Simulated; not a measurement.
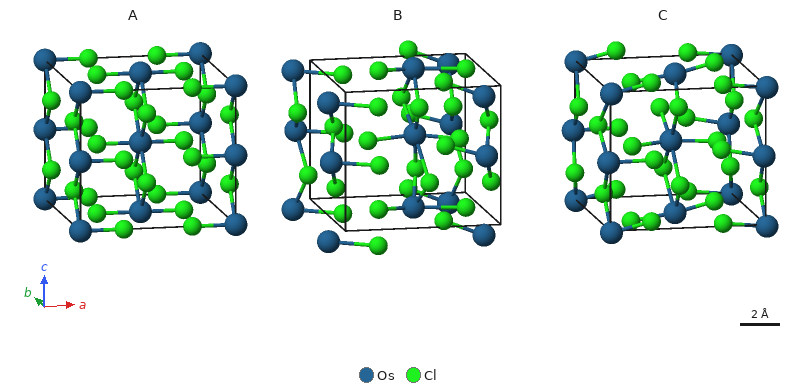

First-principles dynamics of a 20-atom cell of OsCl₄ (set up in Cmmm), 315 fs long. The cell was cut from the crystal with space group Cmmm. 3 frames in shuffled order; frame A is the first. A ball-and-stick model of the simulation cell, seen slightly off an axis. Atoms are followed out of the cell. Bonds to atoms that aren't drawn are left out.

Method: DFT PBEsol, scalar-relativistic, plane waves, PAW. Settings: plane-wave cutoff 420 eV; k-point mesh 2 × 1 × 2; Fermi-Dirac smearing 0.24 eV; volume 1.05 times that of the reference crystal; constant energy (NVE); velocities drawn for 5600 K; time step 1.5 fs.

### Put the frames in order of time.

A, C, B, at 0 fs, 30 fs, 315 fs; the root-mean-square distance from the start grows as 0.00, 0.42, 0.83 Å. In the second half of the run the atoms are, in the root-mean-square, this far from where they began (common drift taken out): Cl 0.90 Å, Os 0.71 Å. Against the typical shortest distance between atoms in the first frame, about 2.3 Å these are large excursions, but over 315 fs one can't yet tell strong vibration from the start of diffusion.

Limits of the set-up: layers or molecules are held without a dispersion correction, so any spacing between them is unreliable.

Run time: the PBEsol dynamics run behind this (20 atoms in its input) took 13 min (wall time) on 2 threads of Intel Xeon at 2.6 GHz (Ice Lake), with a peak memory of 1.2 GiB. Command: `dft run input.yaml --threads 2 --pin off --max-ram 5120MiB --backend cpu --events-out ev --progress --plain --runs-dir out`. The host was shared, and the program was a development build.
